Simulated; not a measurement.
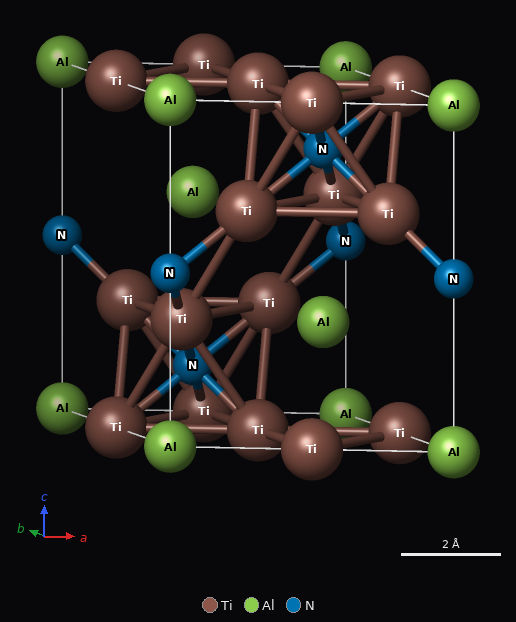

Fig. 1: The structure as given in the input (ball-and-stick view of the cell of the calculation, seen slightly off an axis). An atom can appear more than once, as a periodic image.

Ti$_{3}$AlN: single-point calculation

Ti$_{3}$AlN (15 atoms in the cell), computed with DFT PBE, scalar-relativistic, plane waves, PAW, no spin polarisation.

The structure derives from a Materials Project entry. It belongs to a series of runs on one base structure; here: bulk in the cell of the (1 1 1) plane.

The program's output:
```
Engine: dft, x86_64-unknown-linux-gnu
Pseudopotentials: kind: paw
Pseudopotential: Ti, paw, valence charge 12, recommended cutoff 420 eV (normal), Ti.paw
Pseudopotential: Al, paw, valence charge 3, recommended cutoff 420 eV (normal), Al.paw
Pseudopotential: N, paw, valence charge 5, recommended cutoff 420 eV (normal), N.paw
Functional definition: PBE
  parameter kappa = 0.804
  parameter beta = 0.06672455060314922
  exchange = pbe_x(kappa = kappa, mu = beta*pi^2/3)
  correlation = pbe_c(beta = beta)
Crystal: 15 atoms, lattice volume = 210.824 Å³
Basis set: ecut = 420 eV, 4127 PW (Γ), exchange–correlation on 80×80×96 points (8 copies of the dense FFT grid, shifted against one another)
Bands: 81, of which v1, the nominal top of the filled ones, is band 66 counted from 1 (65 counted from 0)
Symmetry: 36 space group operations
Space group: Pm-3m (ITA 221), of the structure as read, at distance tolerance 6.0e-5 Å
k-points: 34 of 216
Non-local potential: Ti, projectors of the file, l = 0: 3, l = 1: 2, l = 2: 3, l = 3: 1
Non-local potential: Al, projectors of the file, l = 0: 2, l = 1: 2, l = 2: 1
Non-local potential: N, projectors of the file, l = 0: 2, l = 1: 2, l = 2: 1
PAW form: soft (Blöchl's): semilocal exchange-correlation on the pseudo side does not see the compensation charge
PAW one-centre angular grid: Ti, 590 points (default); XC on 64 Gauss nodes
PAW one-centre angular grid: Al, 110 points (default); XC on 64 Gauss nodes
PAW one-centre angular grid: N, 110 points (default); XC on 64 Gauss nodes
Initial density: superposition of atomic densities (neutral atoms: chi_scale 0, normalization atom), corrected by the library's trained network
Initial wavefunctions: pseudopotential atomic-orbital guess
Functional: x = pbe(κ = 0.804, μ = 0.2195149727645171), c = pbe(β = 0.06672455060314922)
SCF iter   1: F=—  HF=-25275.785252 eV  |F-HF|=—  |Δ(HF+E_count)|=         —  Δρ=5.20e-3  dr2=3.93e-2  ethr=1.77e-3  ⟨swp⟩=5.9  Hψ=10798  notcnv=0
preconditioner: auto → Kerker (q_TF=auto, 2.523 Å⁻¹)  [metal: Δε(μ)=0.011 eV  Ē_g=5.453 eV  σ=0.100 eV  W_gap=0.06  n_scr=58 (ndim 8)  ℏωp=19.8 eV  f_vac=0.000  D(μ)=12.93/eV (n_scr^D=120)]
SCF iter   2: F=—  HF=-25275.773481 eV  |F-HF|=—  |Δ(HF+E_count)|=   1.18e-2  Δρ=2.13e-3  dr2=6.62e-3  ethr=2.98e-5  ⟨swp⟩=2.0  Hψ=4057  notcnv=0  defer=2
SCF iter   3: F=—  HF=-25275.771684 eV  |F-HF|=—  |Δ(HF+E_count)|=   1.80e-3  Δρ=6.14e-4  dr2=7.98e-4  ethr=5.02e-6  ⟨swp⟩=2.4  Hψ=4396  notcnv=0  defer=2
SCF iter   4: F=—  HF=-25275.771556 eV  |F-HF|=—  |Δ(HF+E_count)|=   1.29e-4  Δρ=2.07e-4  dr2=1.10e-4  ethr=6.05e-7  ⟨swp⟩=2.0  Hψ=3206  notcnv=0  defer=2
SCF iter   5: F=—  HF=-25275.771531 eV  |F-HF|=—  |Δ(HF+E_count)|=   2.50e-5  Δρ=4.80e-5  dr2=4.11e-6  ethr=8.33e-8  ⟨swp⟩=2.0  Hψ=3555  notcnv=0  defer=2
SCF iter   6: F=—  HF=-25275.771837 eV  |F-HF|=—  |Δ(HF+E_count)|=   3.07e-4  Δρ=1.49e-5  dr2=4.03e-7  ethr=3.12e-9  ⟨swp⟩=2.0  Hψ=3670  notcnv=0  defer=2
SCF iter   7: F=-25275.771837 eV  HF=-25275.771837 eV  |F-HF|=1.10e-8  |Δ(HF+E_count)|=   4.02e-8  Δρ=3.48e-6  dr2=2.27e-8  ethr=7.58e-11  ⟨swp⟩=9.4  Hψ=10193  notcnv=0
SCF 1 converged in 7 iterations: F = -25275.771837 eV  dr2 = 2.27e-8
  greatest PAW one-centre occupation: 0.999 electrons in one spin orbital (limit 2), on the Ti atom at site 8 (counted from 0), in its partial waves of l = 0
```

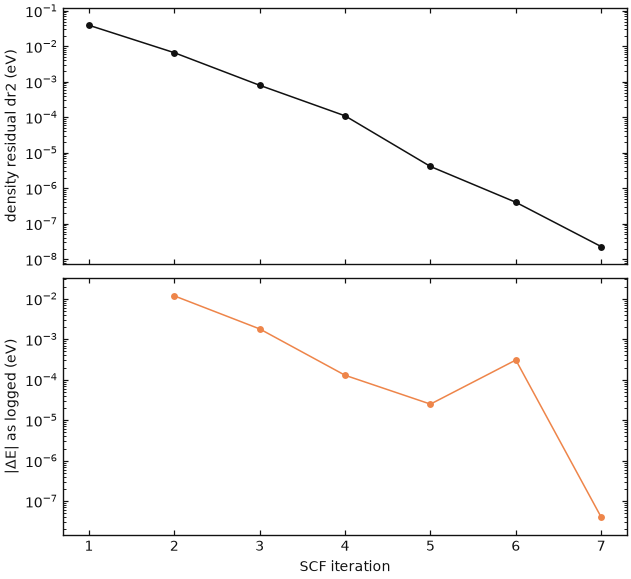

Fig. 2: Convergence of the self-consistent field: density residual dr2 and size of the energy change against the SCF iteration. The residual falls at every step.

```
SCF converged after 7 iterations
Free energy (F): -25275.771837 eV
Harris-Foulkes:  -25275.771837 eV  (|F-HF|=1.10e-8)
Internal energy: -25275.707679 eV  (E = F + TS)
E sigma→0 (E₀):  -25275.739758 eV
Entropy (-TS):   -0.064158 eV (-4.277 meV/atom)
Fermi energy:    13.106744 eV
--- Per-component energies (eV) ---
  E_band       = -1370.176237
  E_kinetic    = 2928.678712
  E_local      = -9543.156158  (includes V_loc(G=0)·N_el)
  E_nonlocal   = 237.496688
  E_hartree    = 4019.217168
  E_xc         = -1184.411012
  E_vxc        = -1424.352761  (∫ρ·V_xc dr)
  E_paw        = -11213.496687  (= ΣΔE_a)
  E_vpaw       = -1607.264427  (= ΣTr[D̂ρ^β])
  E_aug_tail   = 0.001321  (compensation charges beyond the density's cutoff)
  E_ewald      = -10520.037711
  E_smearing   = -0.064158  (= −TS)
  E_closure    = 0.000000  (closes the sum)
  Σ components = -25275.771837   (vs F -25275.771837, Δ=0.00e0)
--- Forces (eV/Å), atoms counted from 1 ---
  atom   1  Ti     0.00000000     0.00000000     0.00000000
  atom   2  Ti    -0.00000000    -0.00000000    -0.00000000
  atom   3  Ti     0.00000000    -0.00000000     0.00000000
  atom   4  Ti     0.00000000     0.00000000     0.00000000
  atom   5  Ti    -0.00000000     0.00000000     0.00000000
  atom   6  Ti     0.00000000     0.00000000     0.00000000
  atom   7  Ti    -0.00000000     0.00000000     0.00000000
  atom   8  Ti    -0.00000000     0.00000000     0.00000000
  atom   9  Ti     0.00000000    -0.00000000    -0.00000000
  atom  10  Al     0.00000000     0.00000000     0.00000000
  atom  11  Al     0.00000000     0.00000000    -0.00000000
  atom  12  Al     0.00000000     0.00000000     0.00000000
  atom  13  N      0.00000000     0.00000000     0.00000000
  atom  14  N     -0.00000000     0.00000000     0.00000000
  atom  15  N     -0.00000000     0.00000000    -0.00000000
  max |Σ_I F_I| component: 4.58e-26 eV/Å
--- Stress (GPa, compression-positive) ---
        0.056356      -0.000000      -0.000000
       -0.000000       0.056356      -0.000000
       -0.000000      -0.000000      -0.080570
  P = ⅓ Tr σ = 0.0107 GPa (0.107 kbar)
--- Band table (eV; the first three rows and the last of 34) ---
  k-point 0: bands = ["-43.9718", "-43.9070", "-43.9070", "-43.8749", "-43.8749", "-43.8749", "-43.8749", "-43.8436", "-43.8436", "-20.6510", "-20.6510", "-20.4565", "-20.4558", "-20.4558", "-20.3377", "-20.3377", "-20.3356", "-20.3356", "-20.3356", "-20.3356", "-20.1463", "-20.1463", "-20.1462", "-20.0939", "-20.0939", "-20.0939", "-20.0939", "-20.0374", "-20.0374", "-19.9912", "-19.9912", "-19.9912", "-19.9912", "-19.9878", "-19.9878", "-19.9872", "-3.1176", "-1.7943", "-1.7943", "5.6006", "6.8003", "6.8003", "6.9898", "6.9898", "6.9898", "6.9898", "7.7858", "7.7858", "9.2912", "9.2918", "9.2918", "10.4357", "10.4357", "11.0103", "11.0103", "11.0103", "11.0103", "11.0354", "11.0354", "11.3236", "11.3241", "11.3241", "12.8397", "12.8397", "12.8397", "12.8397", "13.3777", "13.3777", "13.4736", "13.4736", "13.4736", "13.4736", "13.9315", "13.9315", "14.3270", "14.3270", "14.3273", "14.6772", "14.6775", "14.6775", "14.7916"]
  k-point 1: bands = ["-43.9692", "-43.9212", "-43.8955", "-43.8804", "-43.8804", "-43.8681", "-43.8681", "-43.8448", "-43.8448", "-20.7143", "-20.5849", "-20.4604", "-20.4436", "-20.4436", "-20.3666", "-20.3614", "-20.3614", "-20.3118", "-20.3118", "-20.2891", "-20.1534", "-20.1534", "-20.1507", "-20.1507", "-20.1419", "-20.0613", "-20.0402", "-20.0402", "-20.0179", "-20.0061", "-19.9940", "-19.9940", "-19.9891", "-19.9891", "-19.9870", "-19.9870", "-3.0679", "-2.1024", "-1.5308", "5.6658", "6.6578", "6.6821", "6.6821", "6.7337", "7.3915", "7.3915", "7.6983", "8.0141", "9.1563", "9.1563", "9.2138", "10.3966", "10.7327", "10.9364", "10.9364", "11.0460", "11.0460", "11.1472", "11.1472", "11.3162", "11.3752", "11.3752", "12.5256", "12.5256", "12.9655", "12.9655", "13.1755", "13.3075", "13.3075", "13.4581", "13.6223", "13.7194", "13.7194", "13.9648", "14.2098", "14.2098", "14.3392", "14.6121", "14.6121", "14.6642", "14.6642"]
  k-point 2: bands = ["-43.9618", "-43.9362", "-43.8879", "-43.8840", "-43.8840", "-43.8609", "-43.8609", "-43.8485", "-43.8485", "-20.7588", "-20.5313", "-20.4726", "-20.4090", "-20.4090", "-20.3816", "-20.3796", "-20.3796", "-20.3154", "-20.3154", "-20.2183", "-20.1883", "-20.1883", "-20.1636", "-20.1636", "-20.1294", "-20.0865", "-20.0592", "-20.0084", "-20.0084", "-20.0051", "-19.9954", "-19.9954", "-19.9922", "-19.9922", "-19.9793", "-19.9793", "-2.9238", "-2.4156", "-1.3515", "5.8538", "6.4656", "6.4892", "6.4892", "6.4903", "7.6629", "7.8578", "7.8578", "8.3547", "8.8080", "8.8080", "9.0041", "10.6109", "10.9311", "10.9311", "11.0286", "11.0286", "11.1483", "11.2217", "11.3035", "11.3035", "11.5493", "11.5493", "12.1671", "12.1671", "12.8103", "12.8103", "12.8882", "13.3411", "13.3411", "13.4301", "13.4378", "13.5680", "13.8998", "13.8998", "14.0451", "14.0451", "14.5607", "14.5607", "14.5947", "14.5947", "14.8162"]
  k-point 33: bands = ["-43.9181", "-43.9181", "-43.9181", "-43.8859", "-43.8859", "-43.8859", "-43.8538", "-43.8538", "-43.8538", "-20.4976", "-20.4976", "-20.4976", "-20.3081", "-20.3081", "-20.3081", "-20.2752", "-20.2752", "-20.2752", "-20.2742", "-20.2742", "-20.2742", "-20.2420", "-20.2420", "-20.2420", "-20.1104", "-20.1104", "-20.1104", "-20.0797", "-20.0797", "-20.0797", "-20.0386", "-20.0386", "-20.0386", "-20.0234", "-20.0234", "-20.0234", "-2.2356", "-2.2356", "-2.2356", "6.3521", "6.3521", "6.3521", "7.9615", "7.9615", "7.9615", "7.9667", "7.9667", "7.9667", "8.0892", "8.0892", "8.0892", "9.5819", "9.5819", "9.5819", "10.9669", "10.9669", "10.9669", "11.2622", "11.2622", "11.2622", "12.3302", "12.3302", "12.3302", "12.6523", "12.6523", "12.6523", "13.3552", "13.3552", "13.3552", "13.5077", "13.5077", "13.5077", "13.9480", "13.9480", "13.9480", "14.6082", "14.6082", "14.6082", "14.7989", "14.7989", "14.7989"]
```

This output came from the following input.

Input:
```yaml
crystal:
  lattice:
    - [5.8359920175, 0.0, 0.0]
    - [-2.9179960087, 5.0541173434, 0.0]
    - [0.0, 0.0, 7.1476012929]
  atoms:
    - { symbol: Ti, position: [0.5, 1.0, 1.0] }
    - { symbol: Ti, position: [0.1666666667, 0.3333333333, 0.3333333333] }
    - { symbol: Ti, position: [0.8333333333, 0.6666666667, 0.6666666667] }
    - { symbol: Ti, position: [0.0, 0.5, 0.0] }
    - { symbol: Ti, position: [0.6666666667, 0.8333333333, 0.3333333333] }
    - { symbol: Ti, position: [0.3333333333, 0.1666666667, 0.6666666667] }
    - { symbol: Ti, position: [0.5, 0.5, 1.0] }
    - { symbol: Ti, position: [0.8333333333, 0.1666666667, 0.6666666667] }
    - { symbol: Ti, position: [0.1666666667, 0.8333333333, 0.3333333333] }
    - { symbol: Al, position: [0.0, 0.0, 0.0] }
    - { symbol: Al, position: [0.6666666667, 0.3333333333, 0.3333333333] }
    - { symbol: Al, position: [0.3333333333, 0.6666666667, 0.6666666667] }
    - { symbol: "N", position: [0.3333333333, 0.6666666667, 0.1666666667] }
    - { symbol: "N", position: [1.0, 1.0, 0.5] }
    - { symbol: "N", position: [0.6666666667, 0.3333333333, 0.8333333333] }
basis:
  ecutwfc: 420
kpoints:
  mp_grid: { grid: [6, 6, 6] }
hamiltonian:
  xc: pbe
scf:
  occupations: { method: gaussian, width: 0.1 }
output:
  forces: true
  stress: true
  eigenvalues: true
```

Launch command:
```bash
dft run input.yaml --threads 4 --pin off --max-ram 11264MiB --backend cpu --events-out ev --progress --plain --runs-dir out
```

Key numbers:

```tsv
quantity	value
outcome	converged
space group (tolerance 0.01 Å)	Pm-3m (221)
electrons treated	132
free energy	−25275.7718 eV
Fermi energy	13.107 eV
gap on the k-point mesh	none (metallic)
pressure	0.01 GPa
largest force (length of the vector)	under 0.001 eV/Å
hardware	4 threads of Intel Xeon @ 2.70GHz, 189 GiB of memory available, shared host
wall time	12 s (CPU time 40 s)
peak memory	1 GiB
```
